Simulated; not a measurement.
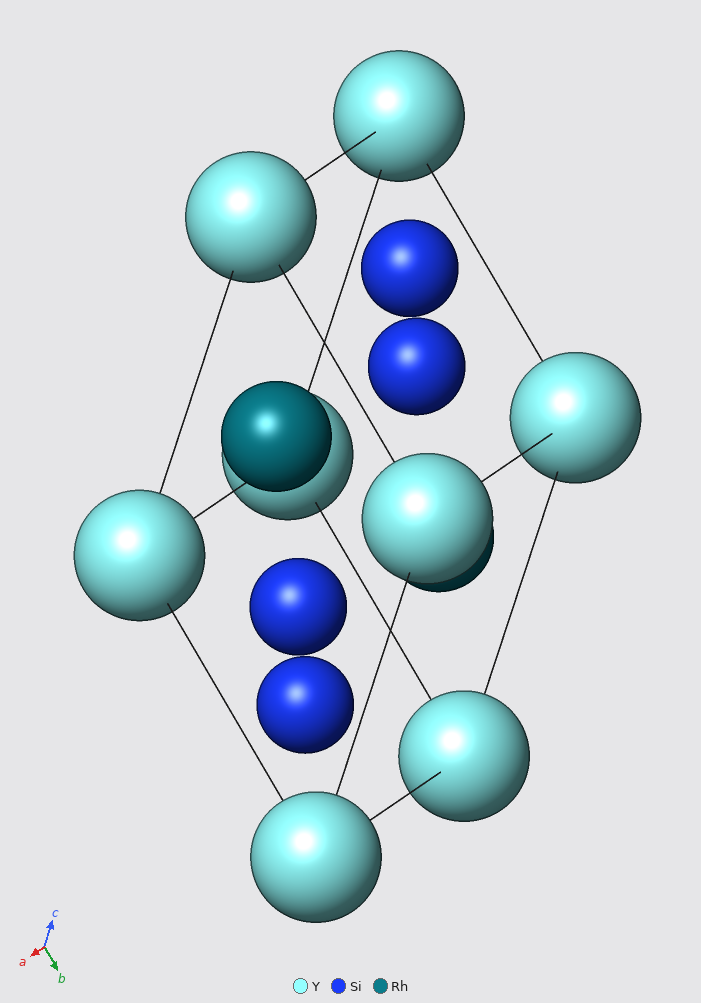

A spheres-only rendering, viewed slightly off an axis. The parallelepiped is the simulation cell.

Input used:
```yaml
crystal:
  lattice:
    - [-2.0287538589, 2.0287538589, 5.0024264252]
    - [2.0287538589, -2.0287538589, 5.0024264252]
    - [2.0287538589, 2.0287538589, -5.0024264252]
  atoms:
    - { symbol: "Y", position: [0.0, 0.0, 0.0] }
    - { symbol: Si, position: [0.3781668103, 0.3781668103, 0.0] }
    - { symbol: Si, position: [0.6218331897, 0.6218331897, 0.0] }
    - { symbol: Rh, position: [0.75, 0.25, 0.5] }
    - { symbol: Rh, position: [0.25, 0.75, 0.5] }
basis:
  ecutwfc: 420
kpoints:
  mp_grid: { grid: [12, 12, 12] }
  band_path:
    path:
      - [[0.0, 0.0, 0.0], [0.0, 0.0, 0.5], [0.25, 0.25, 0.25], [0.0, 0.5, 0.0], [0.0, 0.0, 0.0], [0.5, 0.5, -0.5], [0.2911185, 0.7088815, -0.2911185]]
      - [[-0.2911185, 0.2911185, 0.2911185], [0.0, 0.0, 0.0]]
      - [[0.0, 0.0, 0.5], [-0.08223701, 0.08223701, 0.5]]
      - [[0.5, 0.5, -0.08223701], [0.5, 0.5, -0.5]]
    npoints: 14
hamiltonian:
  xc: lda
scf:
  occupations: { method: gaussian, width: 0.1 }
  n_extra_bands: 12
output:
  forces: true
  stress: true
  eigenvalues: true
  populations: true
  dos: { projected: true, de: 0.02, nscf_kmesh: { grid: [18, 18, 18] } }
  bader: true
  write_density: true
  write_potential: true
  elf: true
  volumetric_format: npy
```
Run as:
```sh
dft run input.yaml --threads 1 --pin off --max-ram 2560MiB --backend cpu --events-out ev --progress --plain --runs-dir out
```

Setup: unnamed code, DFT LDA, scalar-relativistic, plane waves, PAW; an energy cutoff of 420 eV, 12×12×12 k-mesh, Gaussian smearing of 0.1 eV, no spin polarisation.

### What net charge does each kind of atom have (Bader)?

Y +1.62 e; Si +0.19 e; Rh -1.00 e.

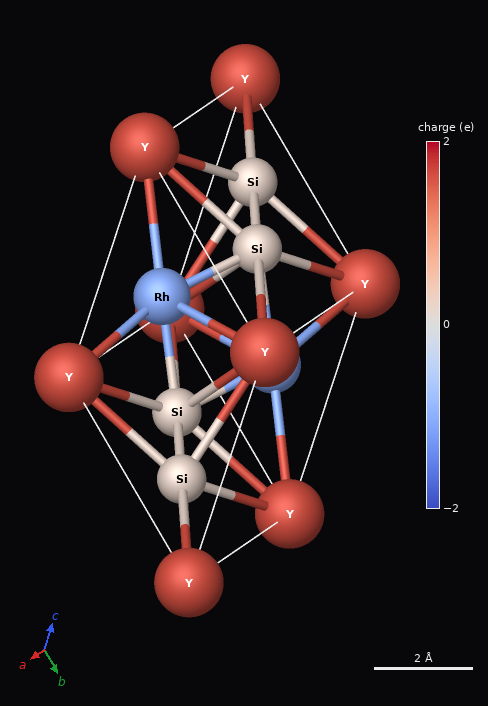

The atoms coloured by those charges.

Origin of the cell: a structure as deposited in the Crystallography Open Database. Earlier steps of the study may have refined or changed the cell and positions. It went into a calculation with the program.

At this level of theory the cell isn't at rest (stretched, at -9 GPa), so its distances can differ from those at equilibrium, the more so the softer the solid.

Timing: the LDA single point behind this (5 atoms in its input) took 2.4 min of wall time on one thread of Arm Neoverse V1. The host was shared with other jobs. The program was a development build.
